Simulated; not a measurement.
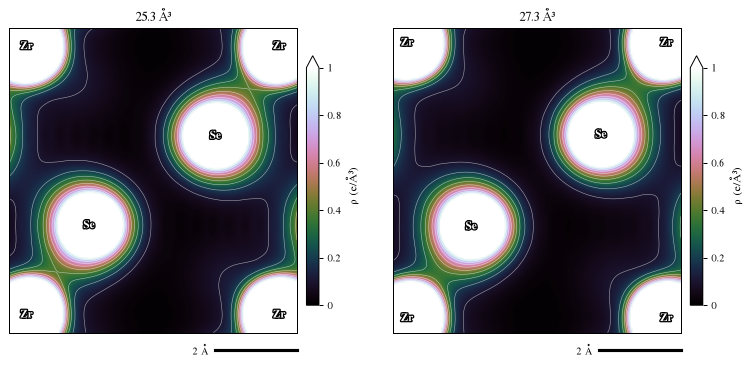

ZrSe2. The valence charge density (pseudo) of cells scaled evenly to different volumes (given per atom above each panel), on the (110) plane of each (indices in the axes of the cell below), at one length scale and on one colour scale.

Computed with Kohn-Sham DFT of a periodic cell, PBE with D4, built-in PAW.

Core electrons are frozen (PAW), and the valence fields are smoothed inside the atomic spheres.

The largest cell:

```cif
data_structure
_symmetry_space_group_name_H-M 'P 1'
_symmetry_Int_Tables_number 1
_cell_length_a 3.8725
_cell_length_b 3.8725
_cell_length_c 6.3134
_cell_angle_alpha 90.000
_cell_angle_beta 90.000
_cell_angle_gamma 120.000
_cell_volume 81.99
loop_
_atom_site_label
_atom_site_type_symbol
_atom_site_fract_x
_atom_site_fract_y
_atom_site_fract_z
_atom_site_occupancy
Zr1 Zr 0.00000 0.00000 0.00000 1
Se1 Se 0.66667 0.33333 0.75000 1
Se2 Se 0.33333 0.66667 0.25000 1
```

| volume (Å³/atom) | Zr–Se contact in the plane (Å) | ρ at its midpoint (e/Å³) | pressure (GPa) | gap on the mesh (eV) | 
| --- | --- | --- | --- | --- |
| 25.27 | 2.666 | 0.407 | 1.7 | 0.39 | 
| 26.30 | 2.702 | ? | ? | ? | 
| 27.33 | 2.737 | 0.368 | −4.1 | 0.47 | 

Q: What values belong in the row with question marks?

A: Over the known rows ln ρ falls by 1.42 per Å of Zr–Se distance (the line through the two), which gives 0.387 e/Å³ at 2.702 Å; the calculation gives 0.386 e/Å³. For the pressure, a straight line in volume between the neighbouring rows gives −1.2 GPa; the calculation gives −1.5. For the gap on the mesh, a straight line in volume between the neighbouring rows gives 0.43 eV; the calculation gives 0.43.

Cost: 3 timed runs behind this (PBE+D4 single point; inputs of 3 atoms) needed 3.3 to 3.5 s of wall time each, on 2 threads of Arm Neoverse V1. Launch command: `dft run input.yaml --threads 2 --pin off --max-ram 5120MiB --backend cpu --events-out ev --progress --plain --runs-dir out`. The hosts were shared with other jobs. The program was a development build.
